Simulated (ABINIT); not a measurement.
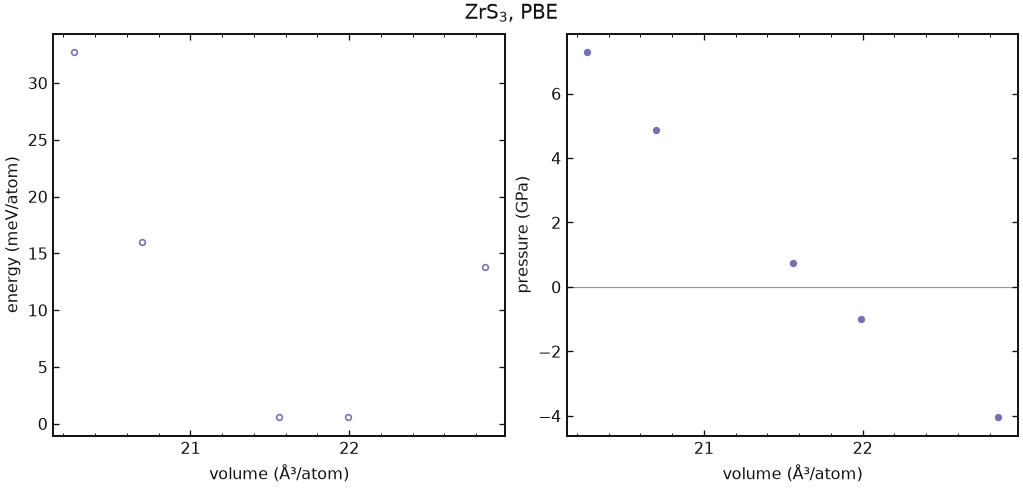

The picture above shows the energy and pressure against volume for ZrS₃, space group P2_1/m (No. 11).

Starting cell:
```xyz
8
Lattice="5.1785 0.0000 0.0000 0.0000 3.6516 0.0000 -1.1882 0.0000 9.1208" Properties=species:S:1:pos:R:3 pbc="T T T"
Zr    3.2901    0.9129    3.1760
Zr    0.7002    2.7387    5.9448
S     2.2588    2.7387    1.6070
S     1.7315    0.9129    7.5138
S     3.2899    2.7387    5.0419
S     0.7004    0.9129    4.0789
S    -0.3281    0.9129    7.5164
S     4.3184    2.7387    1.6044
```

Computed with ABINIT 10.8.3: plane-wave DFT, no spin polarisation; energies at scaled volumes of the given cell, shape and fractions fixed, counted from the fit's minimum, third-order Birch-Murnaghan fit. Level: PBE.

- k mesh: 5×7×3
- occupations: Fermi–Dirac
- smearing width: 0.05 eV
- potentials: JTH PAW PBE v2.0
- wave cutoff: 544.2 eV
- program settings: ecut fine grid 1088.46 eV

The points at volume 21.13 Å³/atom and 22.42 Å³/atom are left out of the plot. What values does the calculation give there?

| volume (Å³/atom) | energy (meV/atom) | pressure (GPa) |
| --- | --- | --- |
| 21.13 | 5.51 | 2.71 |
| 22.42 | 5.23 | −2.60 |

Caveats: pressures at fixed basis lie under the slope of the energies; shape and atomic fractions are frozen while scaling, which makes layered, chain and framework solids too stiff.

Cost: the PBE equation of state behind this (8 atoms in its input) took 71 min of wall time on one thread of AMD EPYC 7571. Command: `abinit run.abi > log 2>&1`. The host was shared with other jobs.
